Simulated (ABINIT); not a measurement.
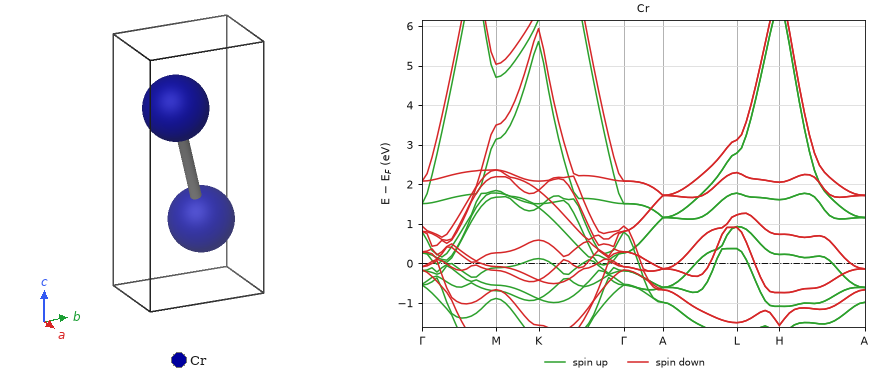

Band structure, beside the structure. Energies are counted from the Fermi level. The path runs straight from each named point to the next.

System: hcp Cr, space group P6_3/mmc, 2 atoms in the cell.

```cif
data_structure
_symmetry_space_group_name_H-M 'P 1'
_symmetry_Int_Tables_number 1
_cell_length_a 2.7140
_cell_length_b 2.7140
_cell_length_c 4.4100
_cell_angle_alpha 90.000
_cell_angle_beta 90.000
_cell_angle_gamma 120.000
_cell_volume 28.13
loop_
_atom_site_label
_atom_site_type_symbol
_atom_site_fract_x
_atom_site_fract_y
_atom_site_fract_z
_atom_site_occupancy
Cr1 Cr 0.66667 0.33333 0.75000 1
Cr2 Cr 0.33333 0.66667 0.25000 1
```

Computed with ABINIT 10.8.3 (patched build): BLYP, JTH PAW PBE v2.0, collinear spin, ferromagnetic start, no spin-orbit coupling, 9×9×5 k mesh, 762 eV cutoff, Fermi-Dirac smearing of 0.05 eV.

> Metal, semiconductor or insulator?

A metal: bands cross the Fermi level along this path.

> Which levels at Γ lie nearest to the Fermi level?

At Γ the nearest levels lie 0.09 eV below and 0.26 eV above the Fermi level.

The run ends ferromagnetic, with 1.17 μB a cell. The PAW data sets were made with another functional. The magnetic state is the one that this start led to; another may lie lower. The k mesh is thin for a metal, so its Fermi level is uncertain by some hundredths of an eV. The cell is at −20 GPa in this functional. This isn't the form of Cr at room conditions, which is bcc. Bands are joined in order of energy, so crossings between the computed points show as kinks or gaps.

Timing: a run of the BLYP band structure behind this (2 atoms in its input) needed 4.2 min on one thread of Arm Neoverse V2. Command: `abinit run.abi > log 2>&1`. The host was shared, so the time is rough.
